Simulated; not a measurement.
# What a change does: single-point calculation on AlCu

System: AlCu (2 atoms in the cell).
Method of run A: DFT PBEsol, scalar-relativistic, plane waves, PAW, no spin polarisation.

The structure derives from a Materials Project entry. Text and figures count atoms from 1; the logs count them from 0 in places.

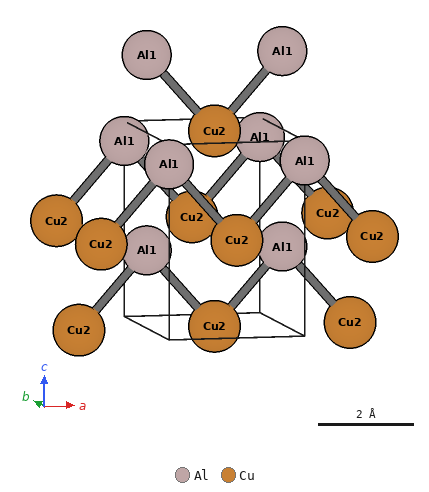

The input geometry (ball-and-stick view of the cell 2 times as large as that of the calculation, set on its symmetry axes, seen slightly off an axis; bonded neighbours outside the cell are drawn too; atoms are numbered from 1 in the order of the input). An atom can appear more than once, as a periodic image.

Input file, run A:
```yaml
crystal:
  lattice:
    - [2.9560037107, 0.0, 0.0]
    - [0.0, 2.9560037107, 0.0]
    - [0.0, 0.0, 2.9560037107]
  atoms:
    - { symbol: Al, position: [-0.1014883706, 0.0, -0.1014883706] }
    - { symbol: Cu, position: [0.5, 0.5, 0.5] }
basis:
  ecutwfc: 420
kpoints:
  mp_grid: { grid: [20, 20, 20] }
hamiltonian:
  xc: pbesol
scf:
  occupations: { method: gaussian, width: 0.15 }
output:
  forces: true
  stress: true
  eigenvalues: true
```

Launched with:
```bash
dft run input.yaml --threads 2 --pin off --max-ram 5120MiB --backend cpu --events-out ev --progress --plain --runs-dir out
```

Hardware: 2 threads of AMD EPYC (Zen 3), 189 GiB of memory available, shared host.

Output, shortened to warnings, some set-up lines, iterations and results (run A):
```
Basis set: ecut = 420 eV, 485 PW (Γ), exchange–correlation on 40×40×40 points (8 copies of the dense FFT grid, shifted against one another)
Symmetry: 4 space group operations
k-points: 1221 of 8000 (time reversal used)
Initial density: superposition of atomic densities (neutral atoms: chi_scale 0, normalization atom), corrected by the library's trained network
[...]
SCF iter   1: F=—  HF=-7113.176799 eV  |F-HF|=—  |Δ(HF+E_count)|=         —  Δρ=1.52e-2  dr2=3.00e-2  ethr=1.77e-3  ⟨swp⟩=4.2  Hψ=81826  notcnv=0
SCF iter   2: F=—  HF=-7113.170728 eV  |F-HF|=—  |Δ(HF+E_count)|=   6.07e-3  Δρ=2.17e-3  dr2=7.97e-4  ethr=1.36e-4  ⟨swp⟩=2.1  Hψ=35954  notcnv=0  defer=1
SCF iter   3: F=—  HF=-7113.170355 eV  |F-HF|=—  |Δ(HF+E_count)|=   3.74e-4  Δρ=1.22e-3  dr2=2.11e-4  ethr=3.62e-6  ⟨swp⟩=2.2  Hψ=27986  notcnv=0  defer=1
SCF iter   4: F=—  HF=-7113.170281 eV  |F-HF|=—  |Δ(HF+E_count)|=   7.37e-5  Δρ=6.64e-5  dr2=6.20e-7  ethr=9.61e-7  ⟨swp⟩=2.0  Hψ=26826  notcnv=0  defer=1
SCF iter   5: F=—  HF=-7113.170202 eV  |F-HF|=—  |Δ(HF+E_count)|=   7.92e-5  Δρ=1.11e-5  dr2=3.67e-8  ethr=2.82e-9  ⟨swp⟩=2.0  Hψ=26923  notcnv=0  defer=1
SCF iter   6: F=-7113.170202 eV  HF=-7113.170202 eV  |F-HF|=9.70e-10  |Δ(HF+E_count)|=   1.21e-8  Δρ=2.00e-6  dr2=1.39e-9  ethr=1.67e-10  ⟨swp⟩=2.5  Hψ=65063  notcnv=0
SCF 1 converged in 6 iterations: F = -7113.170202 eV  dr2 = 1.39e-9
SCF converged after 6 iterations
Free energy (F): -7113.170202 eV
Harris-Foulkes:  -7113.170202 eV  (|F-HF|=9.70e-10)
Internal energy: -7113.163128 eV  (E = F + TS)
E sigma→0 (E₀):  -7113.166665 eV
Entropy (-TS):   -0.007074 eV (-3.537 meV/atom)
Fermi energy:    13.588539 eV
--- Per-component energies (eV) ---
  E_band       = -425.148304
  E_kinetic    = 326.531324
  E_local      = -5169.969572  (includes V_loc(G=0)·N_el)
  E_nonlocal   = 399.253204
  E_hartree    = 2307.624896
  E_xc         = -130.393143
  E_vxc        = -147.128176  (∫ρ·V_xc dr)
  E_paw        = -2078.952228  (= ΣΔE_a)
  E_vpaw       = -449.084887  (= ΣTr[D̂ρ^β])
  E_aug_tail   = 0.000300  (compensation charges beyond the density's cutoff)
  E_ewald      = -2767.483251
  E_core_change = 0.225341  (= ΣΔE_core)
  E_smearing   = -0.007074  (= −TS)
  E_closure    = -0.000000  (closes the sum)
  Σ components = -7113.170202   (vs F -7113.170202, Δ=0.00e0)
--- Forces (eV/Å), atoms counted from 1 ---
  atom   1  Al     1.77489206     0.00000000     1.77489206
  atom   2  Cu    -1.77485007     0.00000000    -1.77485007
  max |Σ_I F_I| component: 4.20e-5 eV/Å
--- Stress (GPa, compression-positive) ---
        7.748920       0.000000      10.854689
        0.000000      14.009062       0.000000
       10.854689       0.000000       7.748920
  P = ⅓ Tr σ = 9.8356 GPa (98.356 kbar)
```

The input of run B differs as follows (lines with − go, lines with + come):
```diff
-    - { symbol: Al, position: [-0.1014883706, 0.0, -0.1014883706] }
+    - { symbol: Al, position: [-0.0507441853, 0.0, -0.0507441853] }
+  mixing: { algorithm: msr1, beta: 0.05, ndim: 4 }
```

How does run B compare with run A?

With the same functional and potentials, run B lies 181.5 meV per atom lower. The pressure goes from 9.84 to 2.39 GPa. The largest force goes from 2.510 to 1.025 eV/Å. The SCF takes 10 iterations against 6.

Output, shortened to warnings, some set-up lines, iterations and results (run B):
```
Basis set: ecut = 420 eV, 485 PW (Γ), exchange–correlation on 40×40×40 points (8 copies of the dense FFT grid, shifted against one another)
Symmetry: 4 space group operations
k-points: 1221 of 8000 (time reversal used)
Initial density: superposition of atomic densities (neutral atoms: chi_scale 0, normalization atom), corrected by the library's trained network
[...]
SCF iter   1: F=—  HF=-7113.541111 eV  |F-HF|=—  |Δ(HF+E_count)|=         —  Δρ=1.70e-2  dr2=3.79e-2  ethr=1.77e-3  ⟨swp⟩=4.1  Hψ=81471  notcnv=0
SCF iter   2: F=—  HF=-7113.538572 eV  |F-HF|=—  |Δ(HF+E_count)|=   2.54e-3  Δρ=1.41e-2  dr2=2.58e-2  ethr=1.72e-4  ⟨swp⟩=1.0  Hψ=28088  notcnv=0
SCF iter   3: F=—  HF=-7113.533902 eV  |F-HF|=—  |Δ(HF+E_count)|=   4.67e-3  Δρ=2.75e-3  dr2=1.20e-3  ethr=1.17e-4  ⟨swp⟩=2.2  Hψ=25465  notcnv=0  defer=9
SCF iter   4: F=—  HF=-7113.533518 eV  |F-HF|=—  |Δ(HF+E_count)|=   3.84e-4  Δρ=1.93e-3  dr2=5.76e-4  ethr=5.44e-6  ⟨swp⟩=1.0  Hψ=18249  notcnv=0  defer=9
SCF iter   5: F=—  HF=-7113.533324 eV  |F-HF|=—  |Δ(HF+E_count)|=   1.94e-4  Δρ=5.84e-4  dr2=8.82e-5  ethr=2.62e-6  ⟨swp⟩=2.2  Hψ=27048  notcnv=0  defer=9
SCF iter   6: F=—  HF=-7113.533242 eV  |F-HF|=—  |Δ(HF+E_count)|=   8.25e-5  Δρ=1.27e-4  dr2=1.71e-6  ethr=4.01e-7  ⟨swp⟩=2.4  Hψ=26666  notcnv=0  defer=9
SCF iter   7: F=—  HF=-7113.533243 eV  |F-HF|=—  |Δ(HF+E_count)|=   1.04e-6  Δρ=6.87e-5  dr2=6.40e-7  ethr=7.77e-9  ⟨swp⟩=2.0  Hψ=25468  notcnv=0  defer=9
SCF iter   8: F=—  HF=-7113.533243 eV  |F-HF|=—  |Δ(HF+E_count)|=   7.72e-8  Δρ=3.34e-5  dr2=1.73e-7  ethr=2.91e-9  ⟨swp⟩=1.0  Hψ=18249  notcnv=0  defer=9
SCF iter   9: F=—  HF=-7113.533243 eV  |F-HF|=—  |Δ(HF+E_count)|=   4.61e-8  Δρ=2.66e-5  dr2=1.08e-7  ethr=4.55e-10  ⟨swp⟩=5.1  Hψ=79303  notcnv=0
SCF iter  10: F=-7113.533243 eV  HF=-7113.533243 eV  |F-HF|=2.42e-8  |Δ(HF+E_count)|=   7.81e-9  Δρ=1.36e-5  dr2=2.94e-8  ethr=4.55e-10  ⟨swp⟩=3.5  Hψ=51232  notcnv=0
SCF 1 converged in 10 iterations: F = -7113.533243 eV  dr2 = 2.94e-8
SCF converged after 10 iterations
Free energy (F): -7113.533243 eV
Harris-Foulkes:  -7113.533243 eV  (|F-HF|=2.42e-8)
Internal energy: -7113.525673 eV  (E = F + TS)
E sigma→0 (E₀):  -7113.529458 eV
Entropy (-TS):   -0.007570 eV (-3.785 meV/atom)
Fermi energy:    13.649473 eV
--- Per-component energies (eV) ---
  E_band       = -422.284036
  E_kinetic    = 325.534400
  E_local      = -5154.047891  (includes V_loc(G=0)·N_el)
  E_nonlocal   = 398.581649
  E_hartree    = 2301.507395
  E_xc         = -130.068360
  E_vxc        = -146.727735  (∫ρ·V_xc dr)
  E_paw        = -2078.637718  (= ΣΔE_a)
  E_vpaw       = -448.623486  (= ΣTr[D̂ρ^β])
  E_aug_tail   = 0.000300  (compensation charges beyond the density's cutoff)
  E_ewald      = -2776.620789
  E_core_change = 0.225341  (= ΣΔE_core)
  E_smearing   = -0.007570  (= −TS)
  E_closure    = -0.000000  (closes the sum)
  Σ components = -7113.533243   (vs F -7113.533243, Δ=0.00e0)
--- Forces (eV/Å), atoms counted from 1 ---
  atom   1  Al     0.72488947     0.00000000     0.72488947
  atom   2  Cu    -0.72491172     0.00000000    -0.72491172
  max |Σ_I F_I| component: 2.22e-5 eV/Å
--- Stress (GPa, compression-positive) ---
        2.007853       0.000000       2.868009
        0.000000       3.166068       0.000000
        2.868009       0.000000       2.007853
  P = ⅓ Tr σ = 2.3939 GPa (23.939 kbar)
```

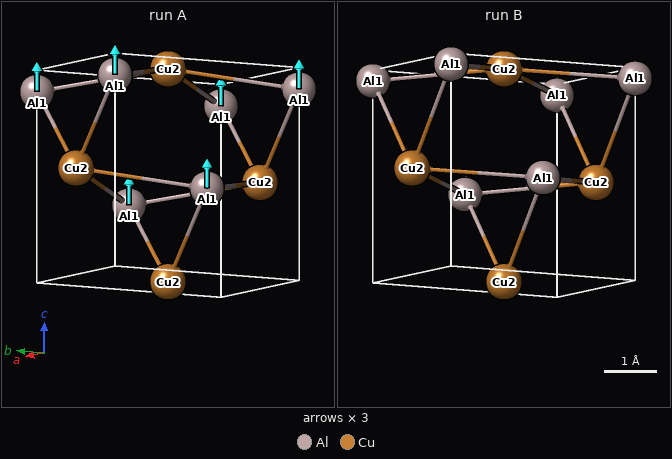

The two input geometries at one scale (ball-and-stick view of the cell 2 times as large as that of the calculation, set on its symmetry axes, seen at an oblique angle). The teal arrows on the first give the shifts of the atoms relative to the cell, magnified 3 times. Al1 moves most: 0.21 Å. Cu stays in place. The lattice vectors keep their values. Among the contacts that change: Al1–Cu2 2.227 → 2.390 Å.

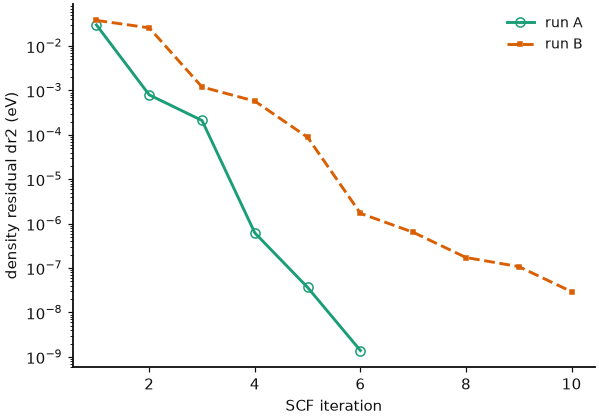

Convergence of the two runs: density residual dr2 against the SCF iteration. Run A takes 6 iterations in all, and run B takes 10.

The two runs side by side:

| quantity | run A | run B |
| --- | --- | --- |
| outcome | converged | converged |
| free energy per atom (eV) | −3556.5851 | −3556.7666 |
| energy per atom, smearing taken to zero (eV) | −3556.5833 | −3556.7647 |
| gap on the mesh (eV) | 0.00 | 0.00 |
| pressure (GPa) | 9.84 | 2.39 |
| largest force (eV/Å) | 2.510 | 1.025 |
| SCF iterations | 6 | 10 |
| irreducible k-points | 1221 | 1221 |
| plane waves at Γ | 485 | 485 |
| wall time (shared host) | 40 s | 45 s |
